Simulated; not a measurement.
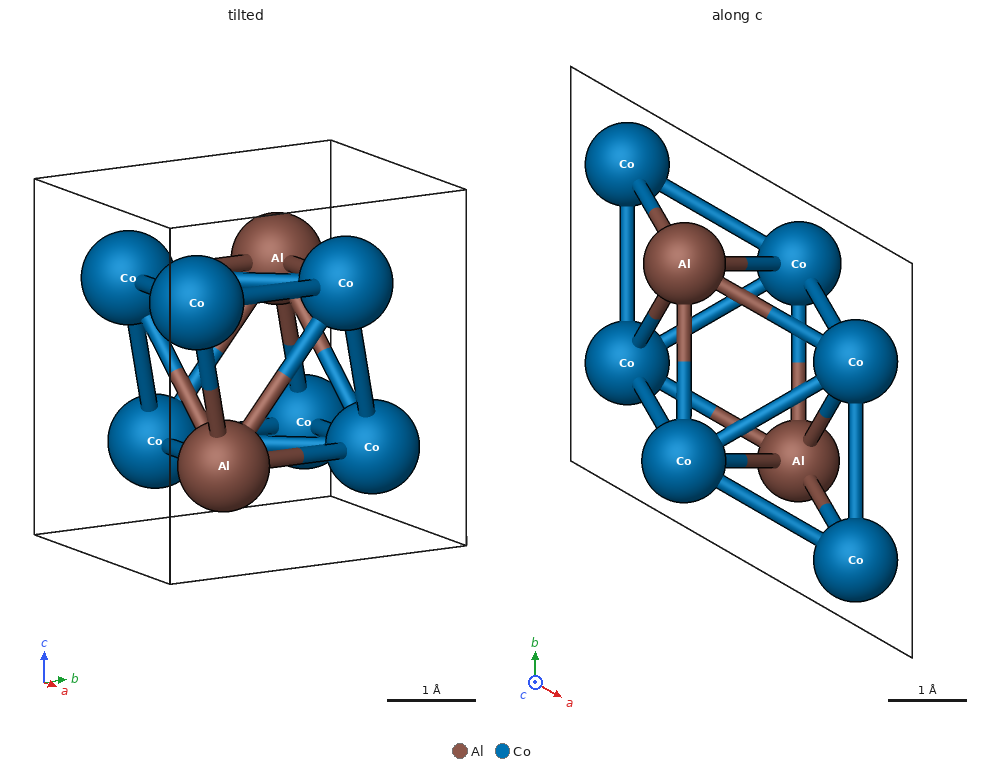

The crystal in a ball-and-stick representation, seen slightly off an axis and along the c axis. Lines trace the edges of the conventional unit cell. Cell: a = 5.06 Å, b = 5.06 Å, c = 4.11 Å, α = 90.00°, β = 90.00°, γ = 120.00°.

The structure was taken from a structure listed in the Materials Project. Earlier steps of the study may have refined or changed the cell and positions. The program was used for an electronic-structure calculation on it.

Q: Give a description of the structure.

A: Formula: AlCo$_{3}$. Space group P6_3/mmc (No. 194), lattice primitive hexagonal. The cell comprises 2 formula units: 2 Al, 6 Co. The coordination shell of Al holds twelve Co in an anticuboctahedral arrangement at about 2.5 Å. Co bonds to eight Co and four Al in an anticuboctahedral arrangement (about 2.5 Å to Co, 2.5 Å to Al). The bonds build a three-dimensional framework.

Level of theory and settings: unnamed code, DFT PBEsol, scalar-relativistic, plane waves, PAW, E_cut = 420 eV, 12×12×10 k-mesh, Gaussian smearing of 0.1 eV, collinear spins.

Q: Which atoms carry magnetic moments in this run, and how do they order?

A: The state reached is ferromagnetic. Sizes: Co 1.3 μB; net moment 7.6 μB in the run's cell of 8 atoms.

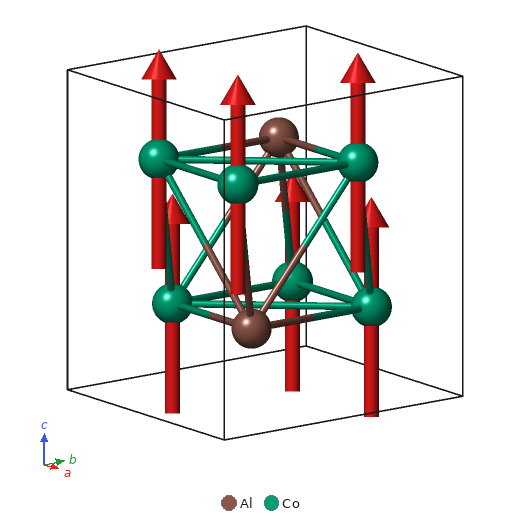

Site moments above 0.25 μB as arrows, small induced ones on non-metal atoms left out (red along the largest or up, blue against, purple across). The run's cell of 8 atoms is drawn.

Q: Metal or not?

A: No gap: in this calculation bands cross the Fermi level.

Q: Give the Bader charge of each element.

A: Al +1.78 e; Co -0.59 e.

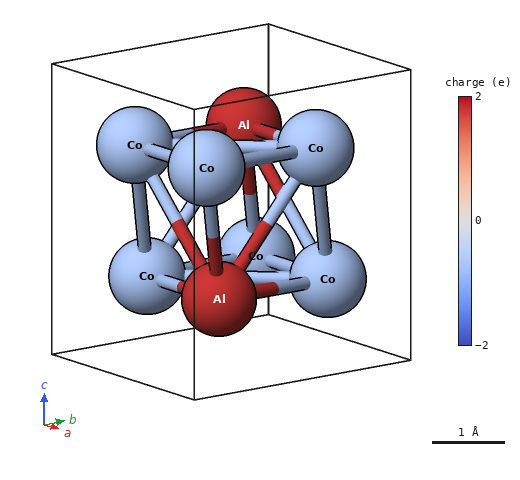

The atoms coloured by those charges. The run's cell of 8 atoms is drawn.

Q: Are forces and stress small enough to call this relaxed?

A: No. The largest force is 0.08 eV/Å, on Co. The pressure is -7.6 GPa, so the cell would contract.

The PBEsol single point behind this (8 atoms in its input) took 8 min (wall time) on one thread of Arm Neoverse V1, with a peak memory of 1.2 GiB. Command: `dft run input.yaml --threads 1 --pin off --max-ram 2560MiB --backend cpu --events-out ev --progress --plain --runs-dir out`. The host was shared, and the program was a development build.
